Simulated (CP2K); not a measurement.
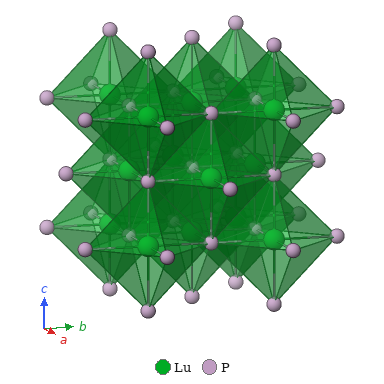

System: LuP, space group Fm-3m (No. 225). The picture shows the conventional cell.

The given structure:
```cif
data_structure
_symmetry_space_group_name_H-M 'P 1'
_symmetry_Int_Tables_number 1
_cell_length_a 3.9059
_cell_length_b 3.9059
_cell_length_c 3.9059
_cell_angle_alpha 60.000
_cell_angle_beta 60.000
_cell_angle_gamma 60.000
_cell_volume 42.13
loop_
_atom_site_label
_atom_site_type_symbol
_atom_site_fract_x
_atom_site_fract_y
_atom_site_fract_z
_atom_site_occupancy
Lu1 Lu 0.00000 0.00000 0.00000 1
P1 P 0.50000 0.50000 0.50000 1
```

Calculation (CP2K 2026.2): DFT in Gaussian orbitals with a plane-wave density, no spin polarisation; energies at scaled volumes of the given cell, shape and fractions fixed, counted from the fit's minimum, third-order Birch-Murnaghan fit. Level: PBE.

- k mesh: 8×8×8
- occupations: Fermi–Dirac
- smearing width: 0.05 eV
- potentials: GTH PBE with UZH DZVP basis
- density cutoff: 6123 eV
- program settings: ngrids 5, basis sets Lu DZVP-MOLOPT-SR-GTH-q25, basis sets P DZVP-MOLOPT-PBE-GTH-q5, cutoff ry 450 Ry, rel cutoff ry 60 Ry

What does the calculation give for the energy and pressure against volume? The volume takes the values 19.80, 20.22, 20.65, 21.07, 21.49, 21.91, 22.33 Å³/atom.

A third-order Birch–Murnaghan fit gives V0 = 21.29 Å³/atom, B0 = 86.9 GPa and B′ = 3.7. The energy is 31.61 meV/atom at volume 19.80 Å³/atom and 12.75 meV/atom at 22.33 Å³/atom; the lowest computed point is at volume 21.49 Å³/atom (0.48 meV/atom), in a single well. The pressure falls from 7.19 GPa at volume 19.80 Å³/atom to −3.77 GPa at 22.33 Å³/atom, and changes sign near 21.30 Å³/atom.

```tsv
volume (Å³/atom)	energy (meV/atom)	pressure (GPa)
19.80	31.61	7.19
20.22	15.74	4.92
20.65	5.58	2.84
21.07	0.65	0.94
21.49	0.48	-0.78
21.91	4.65	-2.35
22.33	12.75	-3.77
```

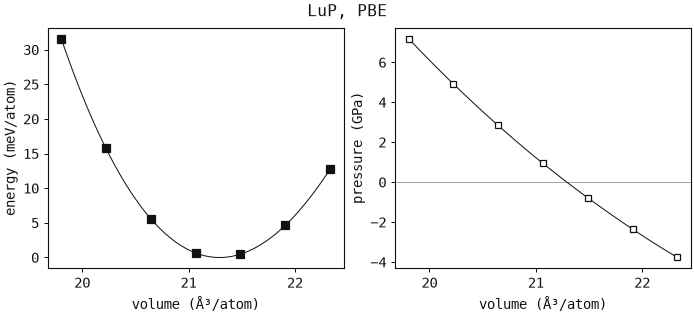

Run time: the PBE equation of state behind this (2 atoms in its input) took 7.1 min (wall time) on 4 threads of Intel Xeon Platinum 8488C (Sapphire Rapids). The host was shared with other jobs.
